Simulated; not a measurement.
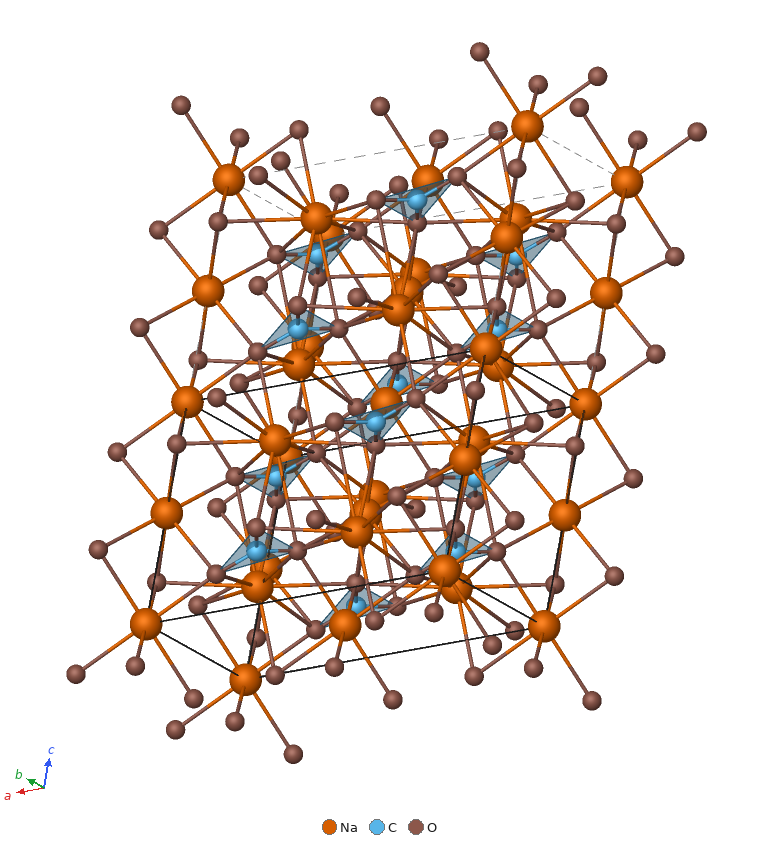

Polyhedral model, viewed from a general direction. One conventional unit cell is drawn solid; the view covers 1×1×2 cells. Some atoms of the next cells are drawn as well. Cell: a = 8.898 Å, b = 5.237 Å, c = 5.996 Å, α = 90.00°, β = 101.87°, γ = 90.00°.

Give a description of the structure.

The formula is Na2CO3. It belongs to space group C2/m (No. 12) and has a base-centred monoclinic lattice. There are 24 atoms in the cell: 8 Na, 4 C, 12 O. The polyhedra are CO3 triangles; they share no atoms with one another. The neighbours of C are three O in a trigonal planar arrangement at about 1.3 Å. About every O there are five Na and one C (about 2.3 to 2.9 Å to Na, 1.3 Å to C). Na takes three kinds of site: 2a with six O in a distorted octahedral arrangement at about 2.3 Å; 2c with six O in a distorted octahedral arrangement at about 2.3 to 2.4 Å; 4i with nine O at about 2.6 to 2.9 Å. With all bonds counted the structure is a three-dimensional framework. Leaving out the bonds to Na, what remains is separate CO3 groups.

The cell started as a measured structure from the Crystallography Open Database. Earlier steps of the study may have refined or changed the cell and positions. The program was used for an electronic-structure calculation on it.

At this level of theory the cell isn't at rest (compressed, at 8 GPa and force components up to 2.3 eV/Å), so its distances can differ from those at equilibrium, the more so the softer the solid.

Timing: the run behind this (12 atoms in its input) took 17 s of wall time on one thread of Arm Neoverse V1. Command: `dft run input.yaml --threads 1 --pin off --max-ram 2560MiB --backend cpu --events-out ev --progress --plain --runs-dir out`. The host was shared with other jobs. The program was a development build.
